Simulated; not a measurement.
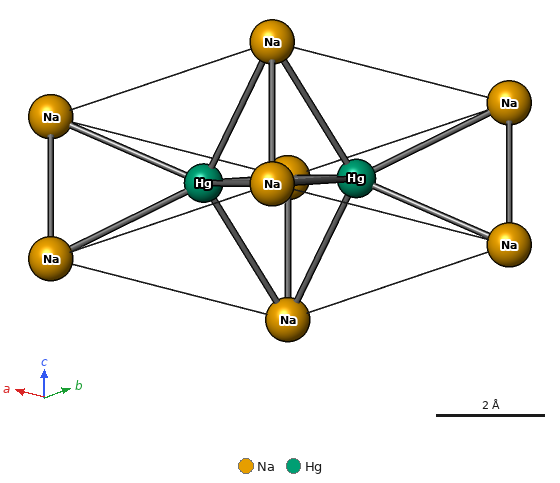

Normal modes of crystalline NaHg2, space group P6/mmm (No. 191), at the zone centre. Style: ball-and-stick. Shown: the cell of the calculation, from a free direction.

Computed with DFT LDA, scalar-relativistic, plane waves, PAW.

Input
```yaml
crystal:
  lattice:
    - [4.9559994199, 0.0, 0.0]
    - [-2.4779997099, 4.2920213988, 0.0]
    - [0.0, 0.0, 3.0923566612]
  atoms:
    - { symbol: Na, position: [0.0, 0.0, 0.0] }
    - { symbol: Hg, position: [0.3333333333, 0.6666666667, 0.5] }
    - { symbol: Hg, position: [0.6666666667, 0.3333333333, 0.5] }
basis:
  ecutwfc: 420
kpoints:
  mp_grid: { grid: [12, 12, 14] }
hamiltonian:
  xc: lda
scf:
  occupations: { method: fermi_dirac, width: 0.15 }
output:
  eigenvalues: true
phonons:
  method: dfpt
  eigenvectors: true
```

Run as
```bash
dft run input.yaml --threads 1 --pin off --max-ram 3072MiB --backend cpu --events-out ev --progress --plain --runs-dir out
```

The frequencies depend somewhat on the k-mesh and the smearing.

Which optical modes does it have, at what frequencies, and is it stable there?

Answer. The calculation's cell holds 3 atoms, so there are 6 optical modes, in 4 levels. The optical modes span B₁g + E₂g + A₂u + E₁u. No level is unstable.

| level | symmetry | frequency (cm⁻¹) | activity |
| --- | --- | --- | --- |
| 1 | B₁g | 35 | silent |
| 2 | E₂g | 103 | Raman-active |
| 3 | A₂u | 108 | infrared-active |
| 4 | E₁u | 139 | infrared-active |

In this calculation the crystal has no gap, so free carriers would screen its infrared response.

The displacement patterns (one member of each degenerate set):

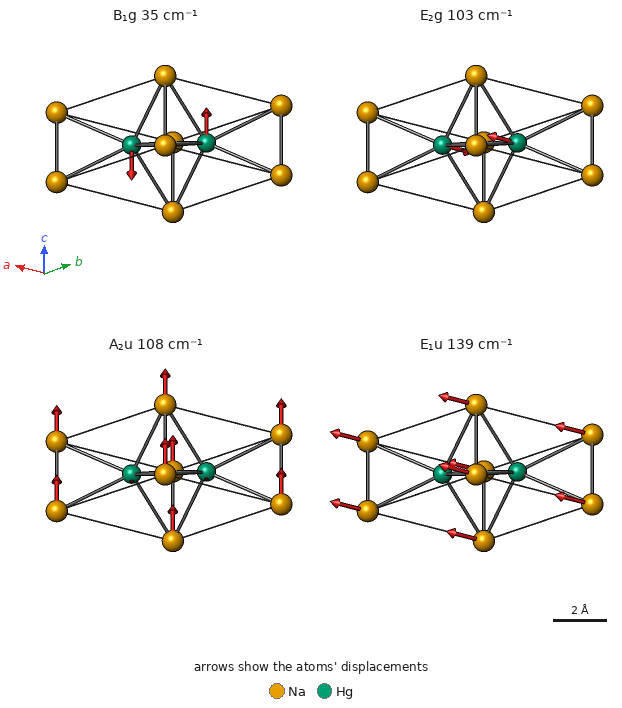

Time and hardware: a run of the LDA phonon calculation behind this took 5 min (wall time) on one thread of Arm Neoverse V1, with a peak memory of 1.6 GiB. The host was shared, and the program was a development build.
